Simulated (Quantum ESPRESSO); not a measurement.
Electronic-structure run, with input and output: PbS (part 2 of 3)

The same run, continued: PbS (4 atoms in the cell); Kohn-Sham DFT of a periodic cell, r2SCAN, SG15 PBE 1.2, no spin polarisation (Quantum ESPRESSO 7.5); cutoff 761.92 eV, 6×6×5 k-mesh, fermi-dirac of 0.05 eV. The structure derives from a Materials Project entry.

Geometry of the input (Å; fractional positions):
```
2.0800  -5.9913  0.0000
2.0800  5.9913  0.0000
0.0000  0.0000  4.2793
Pb 0.1306  0.8694  0.2500
Pb 0.8694  0.1306  0.7500
S  0.3548  0.6452  0.2500
S  0.6452  0.3548  0.7500
```

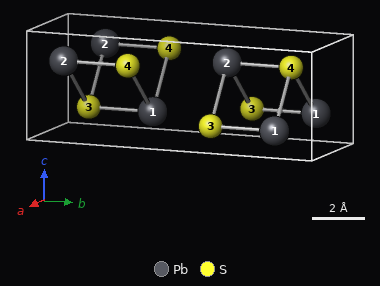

Figure 1. The structure as given in the input (ball-and-stick view of the cell 2 times as large as that of the calculation, set on its symmetry axes, seen slightly off an axis; atoms are numbered from 1 in the order of the input). An atom can appear more than once, as a periodic image.

What the program printed, continued
```
     iteration #  8     ecut=    56.00 Ry     beta= 0.50
     Davidson diagonalization with overlap
     ethr =  6.27E-09,  avg # of iterations =  2.8

     total energy              =    -265.59999349 Ry
     estimated scf accuracy    <       0.00000028 Ry

     iteration #  9     ecut=    56.00 Ry     beta= 0.50
     Davidson diagonalization with overlap
     ethr =  7.08E-10,  avg # of iterations =  2.0

     total energy              =    -265.59999356 Ry
     estimated scf accuracy    <       0.00000005 Ry

     iteration # 10     ecut=    56.00 Ry     beta= 0.50
     Davidson diagonalization with overlap
     ethr =  1.31E-10,  avg # of iterations =  2.0

     End of self-consistent calculation

          k = 0.0000 0.0000 0.0000 (  5093 PWs)   bands (ev):

    -8.3004  -8.1384  -8.1284  -8.1177  -8.0865  -8.0719  -8.0627  -8.0626
    -8.0455  -8.0006  -5.6208  -3.7247   0.6053   1.6421   3.7077   4.9781
     5.5409   6.2834   6.4535   7.4292  12.9896  13.0763  13.2438  13.8249
    13.9676  13.9813  14.3293  15.6409

          k = 0.0000 0.0000 0.1979 (  5093 PWs)   bands (ev):

    -8.2684  -8.1422  -8.1280  -8.1009  -8.0898  -8.0888  -8.0778  -8.0454
    -8.0379  -8.0175  -5.3894  -3.7510   0.0953   1.1094   3.9554   5.5451
     5.8462   6.5358   6.9552   7.1870  12.0414  12.1276  12.1763  13.1395
    13.1800  13.5740  14.7303  16.5427

          k = 0.0000 0.0000 0.3957 (  5090 PWs)   bands (ev):

    -8.2049  -8.1605  -8.1116  -8.1113  -8.1088  -8.0765  -8.0737  -8.0510
    -8.0362  -8.0335  -4.7657  -4.0613  -0.3470   0.1427   4.7127   5.6684
     6.5739   6.9402   7.3798   7.7807  10.2749  10.4884  10.9579  11.4233
    13.2342  13.2904  17.0818  17.9392

          k = 0.1696 0.0589 0.0000 (  5101 PWs)   bands (ev):

    -8.2771  -8.1327  -8.1258  -8.1045  -8.0876  -8.0826  -8.0692  -8.0665
    -8.0486  -8.0036  -5.4396  -3.7455   0.2635   1.1790   3.9966   5.2409
     5.7798   6.6072   6.7679   7.3871  11.4054  12.7091  12.7781  13.0654
    13.2619  13.8333  14.8918  16.2049

          k = 0.1696 0.0589 0.1979 (  5104 PWs)   bands (ev):

    -8.2572  -8.1436  -8.1246  -8.1019  -8.0972  -8.0834  -8.0749  -8.0539
    -8.0453  -8.0166  -5.2061  -3.7486   0.0272   0.8846   4.2446   4.7011
     5.9010   6.6893   7.3404   7.4613  10.8203  11.1398  12.3483  13.1109
    13.4424  13.8497  15.8352  16.5674

          k = 0.1696 0.0589 0.3957 (  5094 PWs)   bands (ev):

    -8.2208  -8.1824  -8.1191  -8.1130  -8.0970  -8.0760  -8.0655  -8.0536
    -8.0398  -8.0305  -4.6036  -3.9795  -0.2156   0.1990   4.8767   5.0397
     5.9838   6.2888   6.7557   7.2854  10.6200  11.2016  12.1484  12.5057
    12.9479  13.3781  17.0000  17.6944

          k = 0.1696 0.0589-0.3957 (  5094 PWs)   bands (ev):

    -8.2208  -8.1824  -8.1191  -8.1130  -8.0970  -8.0760  -8.0655  -8.0536
    -8.0398  -8.0305  -4.6036  -3.9795  -0.2156   0.1990   4.8767   5.0397
     5.9838   6.2888   6.7557   7.2854  10.6200  11.2016  12.1484  12.5057
    12.9479  13.3781  17.0000  17.6944

          k = 0.1696 0.0589-0.1979 (  5104 PWs)   bands (ev):

    -8.2572  -8.1436  -8.1246  -8.1019  -8.0972  -8.0834  -8.0749  -8.0539
    -8.0453  -8.0166  -5.2061  -3.7486   0.0272   0.8846   4.2446   4.7011
     5.9010   6.6893   7.3404   7.4613  10.8203  11.1398  12.3483  13.1109
    13.4424  13.8497  15.8352  16.5674

          k = 0.3392 0.1178 0.0000 (  5088 PWs)   bands (ev):

    -8.2237  -8.1376  -8.1236  -8.1044  -8.0910  -8.0839  -8.0769  -8.0614
    -8.0515  -8.0112  -4.9451  -3.8825  -0.3891   0.3874   4.8171   5.9437
     6.3550   6.9029   7.0402   7.6624  10.0738  11.0938  11.1352  11.8631
    11.9727  13.7626  16.5374  16.7103

          k = 0.3392 0.1178 0.1979 (  5097 PWs)   bands (ev):

    -8.2347  -8.1727  -8.1293  -8.1017  -8.0935  -8.0707  -8.0685  -8.0594
    -8.0533  -8.0166  -4.7250  -3.8203  -0.2418   0.4271   4.4887   5.0080
     5.7334   6.6777   6.7932   7.4290  10.4673  11.1212  11.3895  12.9244
    13.2261  13.8178  15.8584  17.2461

          k = 0.3392 0.1178 0.3957 (  5090 PWs)   bands (ev):

    -8.2568  -8.2370  -8.1275  -8.1097  -8.0797  -8.0745  -8.0510  -8.0489
    -8.0408  -8.0258  -4.2220  -3.8407   0.0645   0.3452   3.9316   4.7435
     5.1327   5.5609   6.2314   6.5296  11.6879  12.1186  12.3631  13.2712
    13.5909  14.3861  15.9644  16.5909

          k = 0.3392 0.1178-0.3957 (  5090 PWs)   bands (ev):

    -8.2568  -8.2370  -8.1275  -8.1097  -8.0797  -8.0745  -8.0510  -8.0489
    -8.0408  -8.0258  -4.2220  -3.8407   0.0645   0.3452   3.9316   4.7435
     5.1327   5.5609   6.2314   6.5296  11.6879  12.1186  12.3631  13.2712
    13.5909  14.3861  15.9644  16.5909

          k = 0.3392 0.1178-0.1979 (  5097 PWs)   bands (ev):

    -8.2347  -8.1727  -8.1293  -8.1017  -8.0935  -8.0707  -8.0685  -8.0594
    -8.0533  -8.0166  -4.7250  -3.8203  -0.2418   0.4271   4.4887   5.0080
     5.7334   6.6777   6.7932   7.4290  10.4673  11.1212  11.3895  12.9244
    13.2261  13.8178  15.8584  17.2464

          k =-0.5088-0.1766 0.0000 (  5086 PWs)   bands (ev):

    -8.1731  -8.1685  -8.1243  -8.1162  -8.0939  -8.0805  -8.0768  -8.0507
    -8.0485  -8.0161  -4.3903  -4.2418  -0.6980   0.0271   5.8485   5.9238
     6.6458   6.8217   7.4797   7.5761  10.0146  10.0612  10.3839  11.1257
    11.3302  13.6562  16.6239  17.8242

          k =-0.5088-0.1766 0.1979 (  5078 PWs)   bands (ev):

    -8.2142  -8.2030  -8.1335  -8.0996  -8.0890  -8.0728  -8.0709  -8.0616
    -8.0386  -8.0169  -4.2213  -4.0976  -0.4503   0.2100   5.0423   5.2492
     5.8600   6.1272   6.5298   6.9326  10.8391  11.1192  11.3928  12.3244
    13.1154  13.5194  15.8688  16.6322

          k =-0.5088-0.1766 0.3957 (  5108 PWs)   bands (ev):

    -8.2727  -8.2672  -8.1320  -8.1111  -8.0740  -8.0713  -8.0501  -8.0438
    -8.0313  -8.0229  -3.9158  -3.8655   0.1591   0.4970   3.7542   3.8957
     4.9897   5.0395   6.4122   6.4793  11.3017  12.1612  13.1778  13.3044
    14.5662  14.5995  15.6136  16.1244

          k = 0.1696-0.0589 0.0000 (  5101 PWs)   bands (ev):

    -8.2771  -8.1327  -8.1258  -8.1045  -8.0876  -8.0826  -8.0692  -8.0665
    -8.0486  -8.0036  -5.4396  -3.7455   0.2635   1.1790   3.9966   5.2409
     5.7798   6.6072   6.7679   7.3871  11.4054  12.7091  12.7781  13.0654
    13.2619  13.8333  14.8918  16.2052

          k = 0.1696-0.0589 0.1979 (  5104 PWs)   bands (ev):

    -8.2572  -8.1436  -8.1246  -8.1019  -8.0972  -8.0834  -8.0749  -8.0539
    -8.0453  -8.0166  -5.2061  -3.7486   0.0272   0.8846   4.2446   4.7011
     5.9010   6.6893   7.3404   7.4613  10.8203  11.1398  12.3483  13.1109
    13.4424  13.8497  15.8352  16.5673

          k = 0.1696-0.0589 0.3957 (  5094 PWs)   bands (ev):

    -8.2208  -8.1824  -8.1191  -8.1130  -8.0970  -8.0760  -8.0655  -8.0536
    -8.0398  -8.0305  -4.6036  -3.9795  -0.2156   0.1990   4.8767   5.0397
     5.9838   6.2888   6.7557   7.2854  10.6200  11.2016  12.1484  12.5057
    12.9479  13.3781  17.0000  17.6944

          k = 0.1696-0.0589-0.3957 (  5094 PWs)   bands (ev):

    -8.2208  -8.1824  -8.1191  -8.1130  -8.0970  -8.0760  -8.0655  -8.0536
    -8.0398  -8.0305  -4.6036  -3.9795  -0.2156   0.1990   4.8767   5.0397
     5.9838   6.2888   6.7557   7.2854  10.6200  11.2016  12.1484  12.5057
    12.9479  13.3781  17.0000  17.6945

          k = 0.1696-0.0589-0.1979 (  5104 PWs)   bands (ev):

    -8.2572  -8.1436  -8.1246  -8.1019  -8.0972  -8.0834  -8.0749  -8.0539
    -8.0453  -8.0166  -5.2061  -3.7486   0.0272   0.8846   4.2446   4.7011
     5.9010   6.6893   7.3404   7.4613  10.8203  11.1398  12.3483  13.1109
    13.4424  13.8497  15.8352  16.5673

          k = 0.3392 0.0000 0.0000 (  5069 PWs)   bands (ev):

    -8.2259  -8.1367  -8.1286  -8.0982  -8.0866  -8.0834  -8.0826  -8.0656
    -8.0536  -8.0065  -4.9847  -3.8365  -0.0348   0.0911   4.4553   5.8907
     6.4515   6.9548   7.2012   7.6735   9.7800  11.2041  11.4534  11.6361
    12.3488  14.0318  16.5130  16.6843

          k = 0.3392 0.0000 0.1979 (  5087 PWs)   bands (ev):

    -8.2356  -8.1736  -8.1281  -8.1034  -8.1004  -8.0677  -8.0667  -8.0594
    -8.0515  -8.0164  -4.7602  -3.7846   0.0722   0.1896   4.4525   4.6483
     5.8666   6.7951   6.8173   7.3401  10.3436  10.9591  11.6820  13.3726
    13.5438  13.8752  15.3774  17.0220

          k = 0.3392 0.0000 0.3957 (  5079 PWs)   bands (ev):

    -8.2579  -8.2387  -8.1191  -8.1002  -8.0914  -8.0883  -8.0498  -8.0479
    -8.0358  -8.0248  -4.2422  -3.8328   0.2321   0.2966   3.9023   4.6412
     5.2112   5.7231   5.8953   6.3373  11.9830  11.9897  13.1026  13.1343
    13.8074  14.2698  15.5449  16.4112

          k = 0.3392 0.0000-0.3957 (  5079 PWs)   bands (ev):

    -8.2579  -8.2387  -8.1191  -8.1002  -8.0914  -8.0883  -8.0498  -8.0479
    -8.0358  -8.0248  -4.2422  -3.8328   0.2321   0.2966   3.9023   4.6412
     5.2112   5.7231   5.8953   6.3373  11.9830  11.9897  13.1026  13.1343
    13.8074  14.2698  15.5449  16.4112

          k = 0.3392 0.0000-0.1979 (  5087 PWs)   bands (ev):

    -8.2356  -8.1736  -8.1281  -8.1034  -8.1004  -8.0677  -8.0667  -8.0594
    -8.0515  -8.0164  -4.7602  -3.7846   0.0722   0.1896   4.4525   4.6483
     5.8666   6.7951   6.8173   7.3401  10.3436  10.9591  11.6820  13.3726
    13.5438  13.8752  15.3774  17.0220

          k = 0.5088 0.0589 0.0000 (  5071 PWs)   bands (ev):

    -8.1736  -8.1678  -8.1295  -8.1074  -8.0927  -8.0810  -8.0776  -8.0641
    -8.0395  -8.0155  -4.3925  -4.2387  -0.7267   0.0679   5.3463   6.5744
     6.6353   6.8344   7.4470   7.5775   9.7893  10.0222  10.3554  11.1037
    11.3673  13.9929  16.6578  17.3847

          k = 0.5088 0.0589 0.1979 (  5092 PWs)   bands (ev):

    -8.2116  -8.2059  -8.1307  -8.1043  -8.0911  -8.0811  -8.0623  -8.0531
    -8.0391  -8.0211  -4.2233  -4.0950  -0.4745   0.2443   4.9725   5.1515
     5.8382   6.3516   6.5880   6.9292  10.2386  11.1342  11.8358  12.4534
    13.0915  13.7576  15.4769  16.3313

          k = 0.5088 0.0589 0.3957 (  5093 PWs)   bands (ev):

    -8.2719  -8.2691  -8.1258  -8.1047  -8.0871  -8.0776  -8.0441  -8.0433
    -8.0296  -8.0232  -3.9167  -3.8645   0.1500   0.5112   3.7291   3.8222
     5.0440   5.2526   6.1766   6.5087  11.1815  12.2576  13.4828  13.6541
    14.5562  14.6058  14.9749  15.5042

          k = 0.5088 0.0589-0.3957 (  5093 PWs)   bands (ev):

    -8.2719  -8.2691  -8.1258  -8.1047  -8.0871  -8.0776  -8.0441  -8.0433
    -8.0296  -8.0232  -3.9167  -3.8645   0.1500   0.5112   3.7291   3.8222
     5.0440   5.2526   6.1766   6.5087  11.1815  12.2576  13.4828  13.6541
    14.5562  14.6058  14.9749  15.5042

          k = 0.5088 0.0589-0.1979 (  5092 PWs)   bands (ev):

    -8.2116  -8.2059  -8.1307  -8.1043  -8.0911  -8.0811  -8.0623  -8.0531
    -8.0391  -8.0211  -4.2233  -4.0950  -0.4745   0.2443   4.9725   5.1515
     5.8382   6.3516   6.5880   6.9292  10.2386  11.1342  11.8358  12.4534
    13.0915  13.7576  15.4769  16.3313

          k =-0.3392-0.2355 0.0000 (  5096 PWs)   bands (ev):

    -8.2190  -8.1388  -8.1184  -8.1035  -8.0965  -8.0837  -8.0736  -8.0646
    -8.0408  -8.0211  -4.8511  -3.9896  -0.7262   0.6365   5.6427   6.0499
     6.0723   6.7776   7.0548   7.5425  10.3617  10.5170  10.7421  11.3210
    12.3005  13.7881  16.1936  16.9717

          k =-0.3392-0.2355 0.1979 (  5090 PWs)   bands (ev):

    -8.2326  -8.1711  -8.1279  -8.0975  -8.0896  -8.0767  -8.0723  -8.0573
    -8.0476  -8.0226  -4.6421  -3.9043  -0.5556   0.6119   4.5202   5.6386
     5.8400   6.4980   6.6431   7.5335  10.2001  10.9367  11.3763  12.4204
    13.2021  13.8604  15.8483  16.8599

          k =-0.3392-0.2355 0.3957 (  5089 PWs)   bands (ev):

    -8.2553  -8.2353  -8.1294  -8.1118  -8.0762  -8.0666  -8.0526  -8.0498
    -8.0405  -8.0295  -4.1761  -3.8613  -0.1472   0.3363   3.9011   4.6880
     5.2560   5.9188   6.5115   6.7131  10.7724  11.7375  12.5701  13.3919
    13.6516  14.4811  15.4480  15.8500

          k =-0.3392-0.2355-0.3957 (  5089 PWs)   bands (ev):

    -8.2553  -8.2353  -8.1294  -8.1118  -8.0762  -8.0666  -8.0526  -8.0498
    -8.0405  -8.0295  -4.1761  -3.8613  -0.1472   0.3363   3.9011   4.6880
     5.2560   5.9188   6.5115   6.7131  10.7724  11.7375  12.5701  13.3919
    13.6516  14.4811  15.4479  15.8500

          k =-0.3392-0.2355-0.1979 (  5090 PWs)   bands (ev):

    -8.2326  -8.1711  -8.1279  -8.0975  -8.0896  -8.0767  -8.0723  -8.0573
    -8.0476  -8.0226  -4.6421  -3.9043  -0.5556   0.6119   4.5202   5.6386
     5.8400   6.4980   6.6431   7.5335  10.2001  10.9367  11.3763  12.4204
    13.2021  13.8604  15.8483  16.8600

          k =-0.1696-0.1766 0.0000 (  5108 PWs)   bands (ev):

    -8.2721  -8.1331  -8.1132  -8.0966  -8.0932  -8.0880  -8.0783  -8.0638
    -8.0356  -8.0169  -5.3518  -3.8899  -0.0843   1.3922   4.7459   5.3549
     5.6660   6.4732   6.7787   7.4195  11.0643  11.9713  12.2056  12.7634
    13.7091  13.8485  14.8211  16.2712

          k =-0.1696-0.1766 0.1979 (  5095 PWs)   bands (ev):

    -8.2550  -8.1428  -8.1162  -8.1031  -8.0898  -8.0807  -8.0719  -8.0657
    -8.0435  -8.0225  -5.1264  -3.8582  -0.2629   0.9723   4.7087   4.9846
     5.8488   6.7391   7.3927   7.4279  10.6002  11.2635  11.5338  12.7134
    13.2600  13.9118  15.9864  16.6982

          k =-0.1696-0.1766 0.3957 (  5084 PWs)   bands (ev):

    -8.2216  -8.1825  -8.1228  -8.1116  -8.0832  -8.0725  -8.0586  -8.0545
    -8.0495  -8.0335  -4.5538  -3.9999  -0.4200   0.1001   5.0025   5.5734
     5.9106   6.4798   6.8352   7.4438  10.5515  10.9007  11.8828  12.2399
    12.5221  13.3632  16.5820  17.3305

          k =-0.1696-0.1766-0.3957 (  5084 PWs)   bands (ev):

    -8.2216  -8.1825  -8.1228  -8.1116  -8.0832  -8.0725  -8.0586  -8.0545
    -8.0495  -8.0335  -4.5538  -3.9999  -0.4200   0.1001   5.0025   5.5734
     5.9106   6.4798   6.8352   7.4438  10.5515  10.9007  11.8828  12.2399
    12.5221  13.3632  16.5820  17.3305

          k =-0.1696-0.1766-0.1979 (  5095 PWs)   bands (ev):

    -8.2550  -8.1428  -8.1162  -8.1031  -8.0898  -8.0807  -8.0719  -8.0657
    -8.0435  -8.0225  -5.1264  -3.8582  -0.2629   0.9723   4.7087   4.9846
     5.8488   6.7391   7.3927   7.4279  10.6002  11.2635  11.5338  12.7134
    13.2600  13.9118  15.9864  16.6983

          k = 0.0000-0.1178 0.0000 (  5123 PWs)   bands (ev):

    -8.2973  -8.1397  -8.1208  -8.1101  -8.0911  -8.0757  -8.0725  -8.0588
    -8.0352  -8.0087  -5.5711  -3.8193   0.3809   1.7699   4.1310   5.0413
     5.4421   6.3747   6.3902   7.4516  12.0323  13.0313  13.1741  13.2721
    14.1678  14.3873  14.4521  15.4466

          k = 0.0000-0.1178 0.1979 (  5104 PWs)   bands (ev):

    -8.2670  -8.1430  -8.1212  -8.0965  -8.0944  -8.0813  -8.0787  -8.0547
    -8.0312  -8.0238  -5.3438  -3.8219  -0.0678   1.1300   4.3482   5.6417
     5.7544   6.6268   6.8849   7.2828  11.4620  12.1945  12.2476  12.5860
    13.2236  13.6586  14.7704  16.4839

          k = 0.0000-0.1178 0.3957 (  5084 PWs)   bands (ev):

    -8.2072  -8.1644  -8.1109  -8.1059  -8.1005  -8.0801  -8.0662  -8.0520
    -8.0425  -8.0332  -4.7362  -4.0732  -0.4682   0.0654   5.0514   5.9297
     6.5123   6.9634   7.2796   7.8335  10.0485  10.7514  11.0308  11.5300
    12.4924  12.9713  17.0140  18.2429

          k = 0.0000-0.1178-0.3957 (  5084 PWs)   bands (ev):

    -8.2072  -8.1644  -8.1109  -8.1059  -8.1005  -8.0801  -8.0662  -8.0520
    -8.0425  -8.0332  -4.7362  -4.0732  -0.4682   0.0654   5.0514   5.9297
     6.5123   6.9634   7.2796   7.8335  10.0485  10.7514  11.0308  11.5300
    12.4924  12.9713  17.0140  18.2429

          k = 0.0000-0.1178-0.1979 (  5104 PWs)   bands (ev):

    -8.2670  -8.1430  -8.1212  -8.0965  -8.0944  -8.0813  -8.0787  -8.0547
    -8.0312  -8.0238  -5.3438  -3.8219  -0.0678   1.1300   4.3482   5.6417
     5.7544   6.6268   6.8849   7.2828  11.4620  12.1945  12.2476  12.5860
    13.2236  13.6586  14.7704  16.4839

          k = 0.3392-0.1178 0.0000 (  5088 PWs)   bands (ev):

    -8.2237  -8.1376  -8.1236  -8.1044  -8.0910  -8.0839  -8.0769  -8.0614
    -8.0515  -8.0112  -4.9451  -3.8825  -0.3891   0.3874   4.8171   5.9437
     6.3550   6.9029   7.0402   7.6624  10.0738  11.0938  11.1352  11.8631
    11.9727  13.7626  16.5374  16.7105

          k = 0.3392-0.1178 0.1979 (  5097 PWs)   bands (ev):

    -8.2347  -8.1727  -8.1293  -8.1017  -8.0935  -8.0707  -8.0685  -8.0594
    -8.0533  -8.0166  -4.7250  -3.8203  -0.2418   0.4271   4.4887   5.0080
     5.7334   6.6777   6.7932   7.4290  10.4673  11.1212  11.3895  12.9244
    13.2261  13.8178  15.8584  17.2461

          k = 0.3392-0.1178 0.3957 (  5090 PWs)   bands (ev):

    -8.2568  -8.2370  -8.1275  -8.1097  -8.0797  -8.0745  -8.0510  -8.0489
    -8.0408  -8.0258  -4.2220  -3.8407   0.0645   0.3452   3.9316   4.7435
     5.1327   5.5609   6.2314   6.5296  11.6879  12.1186  12.3631  13.2712
    13.5909  14.3861  15.9644  16.5910

          k = 0.3392-0.1178-0.3957 (  5090 PWs)   bands (ev):

    -8.2568  -8.2370  -8.1275  -8.1097  -8.0797  -8.0745  -8.0510  -8.0489
    -8.0408  -8.0258  -4.2220  -3.8407   0.0645   0.3452   3.9316   4.7435
     5.1327   5.5609   6.2314   6.5296  11.6879  12.1186  12.3631  13.2712
    13.5909  14.3861  15.9644  16.5909

          k = 0.3392-0.1178-0.1979 (  5097 PWs)   bands (ev):
```

The r2SCAN band structure behind this (4 atoms in its input) needed 11 min on 4 MPI ranks of AMD EPYC 7571. The host was shared, so the time is rough.
